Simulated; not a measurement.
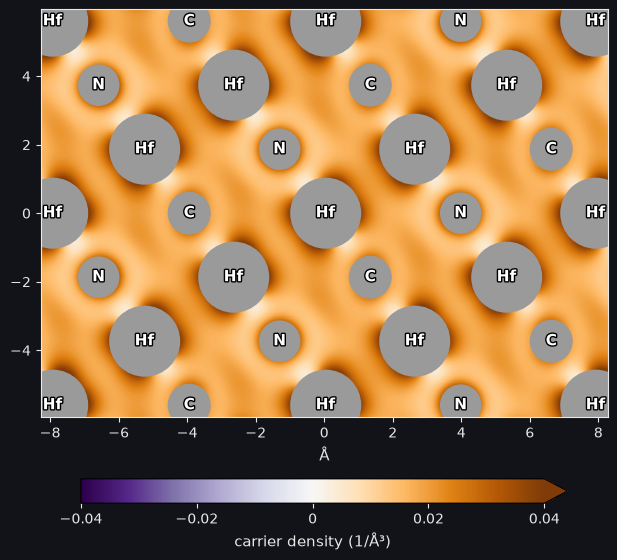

Figure 1: Hf2CN. Where the extra electron sits when 0.2 electron is added to the 4-atom cell of the calculation (uniform compensating background, atoms fixed); the change of density for each carrier, counted positive where the carrier is: a map on the (110) plane of the conventional cell, with grey discs over the atomic cores. Cores are masked to 1.0 Å (Hf), 0.6 Å (C) and 0.6 Å (N).

Space group R-3m; the calculation finds a residual pressure of about 5 GPa at this fixed cell. The cell comes from a database of computed structures, not from a measurement.

All numbers below come from DFT PBE, scalar-relativistic, plane waves, PAW.

Core electrons are frozen (PAW), so the fields are smoothed inside the atomic spheres.

```
Hf C N
1.0
     3.23536    0.00000    0.00000
    -1.61768    2.80190    0.00000
     0.00000    0.00000   15.84807
Hf C N
6 3 3
Direct
  0.66667 0.33333 0.08198
  0.33333 0.66667 0.41531
  0.00000 0.00000 0.74864
  0.00000 0.00000 0.25136
  0.66667 0.33333 0.58469
  0.33333 0.66667 0.91802
  0.00000 0.00000 0.00000
  0.66667 0.33333 0.33333
  0.33333 0.66667 0.66667
  0.33333 0.66667 0.16667
  0.00000 0.00000 0.50000
  0.66667 0.33333 0.83333
```

Question: Describe the change of density.

Answer: The added electron is spread through the whole cell, and no element is preferred much beyond its share of the volume, though the map shows lobes and thin regions outside the cores.
- Over the whole cell, outside the cores, it is densest at the edge of the masked core of Hf.
- The counter-flow of charge adds up to under 0.1 e for each carrier.
- These are shares of the net change, screening included; the states that take the carrier can be more concentrated.

Two timed runs behind this (inputs of 4 atoms) took 49 s of wall time each, on one thread of Arm Neoverse V1. Launch command: `dft run input.yaml --threads 1 --pin off --max-ram 2560MiB --backend cpu --events-out ev --progress --plain --runs-dir out`. The hosts were shared with other jobs. The program was a development build.
